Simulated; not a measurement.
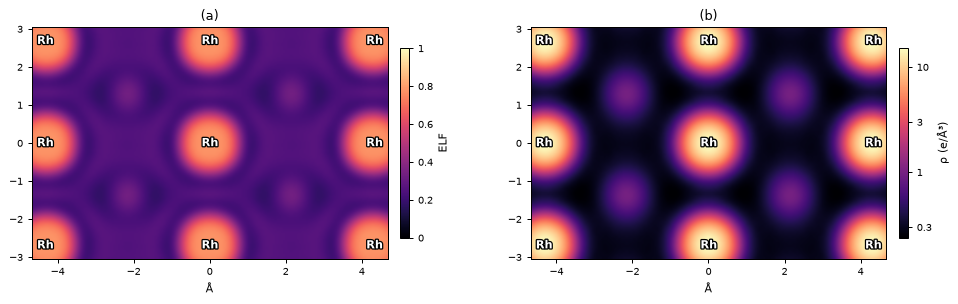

Figure 1: Rh. (a) ELF; (b) valence electron density on the (100) plane of the conventional cell.

Space group P2₁/m; a cell that goes back to a database of computed crystals (as listed there, or changed since), not necessarily the ambient phase; not relaxed (largest force 0.7 eV/Å); computed without spin polarisation.

Level of theory: DFT PBEsol, scalar-relativistic, plane waves, PAW.

In a PAW calculation such maps are meaningful between the atoms, not at the nuclei.

**Read the bonding off the picture.**

Atoms in the plane: Rh. Atoms just off the plane (Rh, 0.9 Å away) can leave unmarked features too. Rh–Rh (2.69 Å): the density is about 0.36 e/Å³ at the midpoint; the ELF is about 0.25 at the midpoint (no shared electron pair shows on this line). Between the atoms the lowest density in this plane is 0.24 e/Å³. The features right at Rh lie inside the PAW spheres, where the map follows smoothed inner orbitals and isn't to be read closely.

**Does the calculation give a band gap?**

It is metallic or semimetallic at this level of theory: no gap opens.

Run time: the PBEsol single point behind this (2 atoms in its input) took 32 s on 2 threads of Arm Neoverse V2, with a peak memory of 1.2 GiB. Launch command: `dft run input.yaml --threads 2 --pin off --max-ram 5120MiB --backend cpu --events-out ev --progress --plain --runs-dir out`. The host was shared with other jobs. The program was a development build.
